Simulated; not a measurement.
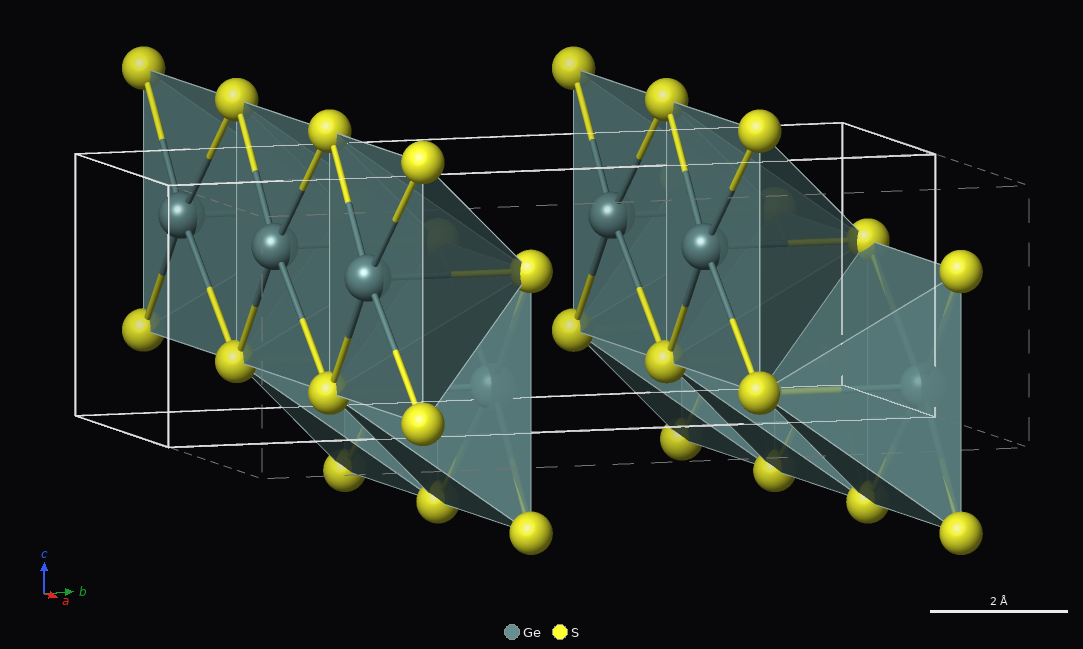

The figure gives a polyhedral picture of the atoms, viewed slightly off an axis. One conventional unit cell is drawn solid; the view covers 2×1×1 cells. Some neighbours outside the box are added. Cell: a = 4.158 Å, b = 11.887 Å, c = 3.862 Å, α = 90.00°, β = 90.00°, γ = 90.00°.

The solid is GeS. It takes space group Cmcm (No. 63) on a base-centred orthorhombic lattice. Atoms per cell: 8 (4 Ge, 4 S). The polyhedra are GeS5 square pyramids; they share corners and edges. The coordination shell of Ge holds five S in a distorted square pyramidal arrangement at about 2.5 to 2.8 Å. The neighbours of S are five Ge in a distorted square pyramidal arrangement at about 2.5 to 2.8 Å. The bonds build GeS layers parallel to (010).

Source of the structure: a structure listed in the Materials Project. The cell was then strained or its atoms displaced on purpose. A calculation with the program used it as input.

At this level of theory the cell isn't at rest (stretched, at -8 GPa and force components up to 1.0 eV/Å), so its distances can differ from those at equilibrium, the more so the softer the solid.

Time and hardware: the PBEsol single point behind this (4 atoms in its input) needed 13 s of wall time on one thread (processor not recorded). The program was a development build.
